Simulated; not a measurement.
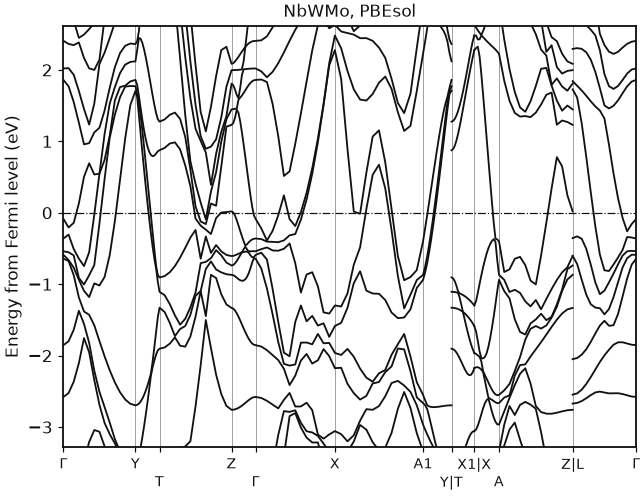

What does this figure show?

Band structure of NbWMo, space group Fmm2 (No. 42), 3 atoms in the primitive cell (a = 7.18 Å, b = 6.99 Å, c = 2.78 Å, α = 82.40°, β = 75.00°, γ = 22.60°). Computed with an electronic-structure code: PBEsol, built-in PAW, no spin polarisation, no spin-orbit coupling, 10×10×10 k mesh, 420 eV cutoff, Fermi-Dirac smearing of 0.05 eV. Energies are counted from the Fermi level.

A metal: bands cross the Fermi level along this path. At Γ the nearest levels lie 0.09 eV below and 1.86 eV above the Fermi level.

Spin-orbit coupling is left out, which matters for W. The PAW data sets were made with another functional. The k mesh is thin for a metal, so its Fermi level is uncertain. The cell is at −7 GPa in this functional. The cell comes from a database of computed structures, and whether it is the stable form of this composition wasn't checked. Bands are joined in order of energy, so crossings between the computed points show as kinks or gaps. In reduced coordinates of the cell that was run, Y is (0.5, 0, 0.5), T is (1, 0.5, 0.5), Z is (0.5, 0.5, 0), X is (0, 0.388, 0.388), A1 is (0.5, 0.139, 0.639), X1 is (1, 0.612, 0.612), A is (0.5, 0.861, 0.361) and L is (0.5, 0.5, 0.5).

The PBEsol band structure behind this (3 atoms in its input) needed 20 s of wall time on 2 threads of Arm Neoverse V1, with a peak memory of 0.51 GiB. Launch command: `dft run input.yaml --threads 2 --pin off --max-ram 5632MiB --backend cpu --events-out ev --progress --plain --runs-dir out`. The host was shared with other jobs. The program was a development build.
